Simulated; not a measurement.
## A series of single points on TaO2

System: TaO2 (6 atoms in the cell).
Method: Kohn-Sham DFT of a periodic cell, PBE, built-in PAW, no spin polarisation.

The 5 runs differ only in the geometry, by an even scaling of the cell at fixed fractional positions. The structure derives from a Materials Project entry.

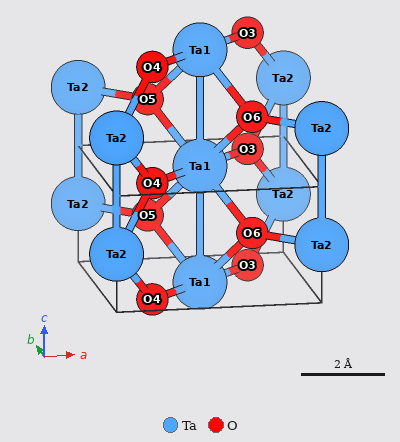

Figure 1. The structure of run 3 (ball-and-stick view of the cell of the calculation, repeated 1 × 1 × 2, seen slightly off an axis; atoms are numbered from 1 in the order of the input).

**Input of run 3**
```yaml
crystal:
  lattice:
    - [5.0403068737, 0.0, 0.0]
    - [0.0, 5.0403068737, 0.0]
    - [0.0, 0.0, 2.8951485816]
  atoms:
    - { symbol: Ta, position: [0.5, 0.5, 0.0] }
    - { symbol: Ta, position: [0.0, 0.0, 0.5] }
    - { symbol: O, position: [0.785276, 0.785276, 0.0] }
    - { symbol: O, position: [0.214724, 0.214724, 0.0] }
    - { symbol: O, position: [0.285276, 0.714724, 0.5] }
    - { symbol: O, position: [0.714724, 0.285276, 0.5] }
hamiltonian:
  xc: pbe
  pseudopotentials: { kind: paw }
kpoints:
  mp_grid: { grid: [6, 6, 9] }
scf:
  occupations: { method: fermi_dirac, width: 0.05 }
output:
  forces: true
  stress: true
  eigenvalues: true
  write_density: true
  write_potential: true
  elf: true
  volumetric_format: npy
```

Command:
```bash
dft run input.yaml --threads 2 --pin off --max-ram 5120MiB --backend cpu --events-out ev --progress --plain --runs-dir out
```

Run 4 differs from it as follows:
```diff
-    - [5.0403068737, 0.0, 0.0]
-    - [0.0, 5.0403068737, 0.0]
-    - [0.0, 0.0, 2.8951485816]
+    - [5.0730370562, 0.0, 0.0]
+    - [0.0, 5.0730370562, 0.0]
+    - [0.0, 0.0, 2.9139487745]
```

**Results, with one run withheld**

```csv
run,volume per atom (Å³),"free energy per atom, from the lowest run given (meV)",pressure (GPa)
1,11.297,26.84,16.60
2,11.537,6.94,9.99
3,12.258,0.00,−6.03
4,12.499,?,?
5,12.739,30.69,−14.14
```

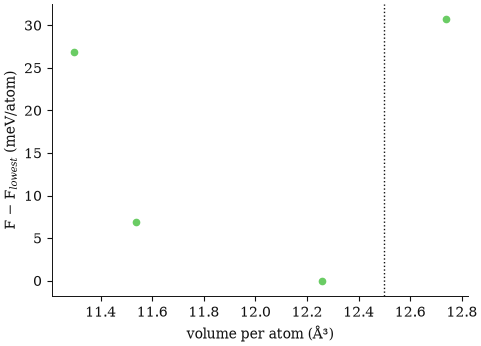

Figure 2. Free energy per atom of the runs given; the dotted line marks run 4.

Fit the runs given and predict run 4.

A quadratic polynomial in V^(−2/3) (the Birch–Murnaghan form), fitted to the 4 runs given, misses them by at most 0.12 meV per atom. With x = V^(−2/3) − 0.19148 Å⁻², it reads F = −5.6982 + 333.94 x + 5.8991e+05 x² (meV per atom). At run 4 it gives 12.25 meV per atom, and the run itself gives 12.30. The slope of the fit gives a pressure −dF/dV of −10.34 GPa there, and the run prints −10.31 GPa. The fit has its minimum at 11.961 Å³ per atom, where V d²F/dV² gives 257 GPa. Cell shape and fractional positions are held, so this is the stiffness under even scaling; the relaxed bulk modulus wasn't computed.

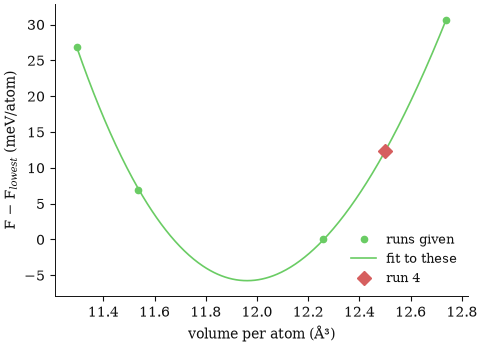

Figure 3. The fit and the withheld run.

**Output, shortened to warnings, some set-up lines, iterations and results (run 4)**
```
Basis set: ecut = 420 eV, 1445 PW (Γ), exchange–correlation on 72×72×40 points (8 copies of the dense FFT grid, shifted against one another)
Symmetry: 16 space group operations
k-points: 50 of 324
Initial density: superposition of atomic densities (neutral atoms: chi_scale 0, normalization atom), corrected by the library's trained network
[...]
SCF iter   1: F=—  HF=-22139.645990 eV  |F-HF|=—  |Δ(HF+E_count)|=         —  Δρ=5.51e-3  dr2=1.45e-2  ethr=1.77e-3  ⟨swp⟩=6.0  Hψ=6619  notcnv=0  defer=3
SCF iter   2: F=—  HF=-22139.643726 eV  |F-HF|=—  |Δ(HF+E_count)|=   2.26e-3  Δρ=1.90e-3  dr2=1.37e-3  ethr=2.90e-5  ⟨swp⟩=2.0  Hψ=3326  notcnv=0  defer=20
SCF iter   3: F=—  HF=-22139.643769 eV  |F-HF|=—  |Δ(HF+E_count)|=   4.28e-5  Δρ=4.12e-4  dr2=8.90e-5  ethr=2.73e-6  ⟨swp⟩=2.0  Hψ=2792  notcnv=0  defer=20
SCF iter   4: F=—  HF=-22139.643781 eV  |F-HF|=—  |Δ(HF+E_count)|=   1.22e-5  Δρ=1.63e-4  dr2=1.15e-5  ethr=1.78e-7  ⟨swp⟩=2.0  Hψ=2348  notcnv=0  defer=20
SCF iter   5: F=—  HF=-22139.643784 eV  |F-HF|=—  |Δ(HF+E_count)|=   2.75e-6  Δρ=6.09e-5  dr2=1.22e-6  ethr=2.30e-8  ⟨swp⟩=2.0  Hψ=2377  notcnv=0  defer=20
SCF iter   6: F=-22139.643784 eV  HF=-22139.643784 eV  |F-HF|=1.60e-8  |Δ(HF+E_count)|=   8.34e-7  Δρ=1.58e-5  dr2=9.50e-8  ethr=2.00e-10  ⟨swp⟩=9.0  Hψ=11344  notcnv=0
SCF 1 converged in 6 iterations: F = -22139.643784 eV  dr2 = 9.50e-8
SCF converged after 6 iterations
Free energy (F): -22139.643784 eV
Harris-Foulkes:  -22139.643784 eV  (|F-HF|=1.60e-8)
Internal energy: -22139.618614 eV  (E = F + TS)
E sigma→0 (E₀):  -22139.631199 eV
Entropy (-TS):   -0.025170 eV (-4.195 meV/atom)
Fermi energy:    12.658172 eV
--- Per-component energies (eV) ---
  E_band       = -382.900552
  E_kinetic    = 1423.924074
  E_local      = -2939.067188  (includes V_loc(G=0)·N_el)
  E_nonlocal   = 218.547130
  E_hartree    = 1030.695870
  E_xc         = -728.602790
  E_vxc        = -780.072160  (∫ρ·V_xc dr)
  E_paw        = -17424.692305  (= ΣΔE_a)
  E_vpaw       = -367.637356  (= ΣTr[D̂ρ^β])
  E_aug_tail   = 0.010442  (compensation charges beyond the density's cutoff)
  E_ewald      = -3720.433847
  E_smearing   = -0.025170  (= −TS)
  E_closure    = 0.000000  (closes the sum)
  Σ components = -22139.643784   (vs F -22139.643784, Δ=0.00e0)
--- Forces (eV/Å), atoms counted from 1 ---
  atom   1  Ta     0.00000000     0.00000000     0.00000000
  atom   2  Ta     0.00000000    -0.00000000     0.00000000
  atom   3  O      0.22198235     0.22198235     0.00000000
  atom   4  O     -0.22198235    -0.22198235     0.00000000
  atom   5  O      0.22198235    -0.22198235     0.00000000
  atom   6  O     -0.22198235     0.22198235     0.00000000
  max |Σ_I F_I| component: 1.11e-16 eV/Å
--- Stress (GPa, compression-positive) ---
      -10.724808       0.000000       0.000000
        0.000000     -10.724808       0.000000
        0.000000       0.000000      -9.473940
  P = ⅓ Tr σ = -10.3079 GPa (-103.079 kbar)
```

Notes: Spin–orbit coupling is left out, which matters for Ta.

Cost: 5 timed runs behind this (PBE single point; inputs of 6 atoms) took 4.1 to 4.4 s of wall time each (median 4.3 s), on 2 threads of Arm Neoverse V1. The hosts were shared, so the times are rough. The program was a development build.
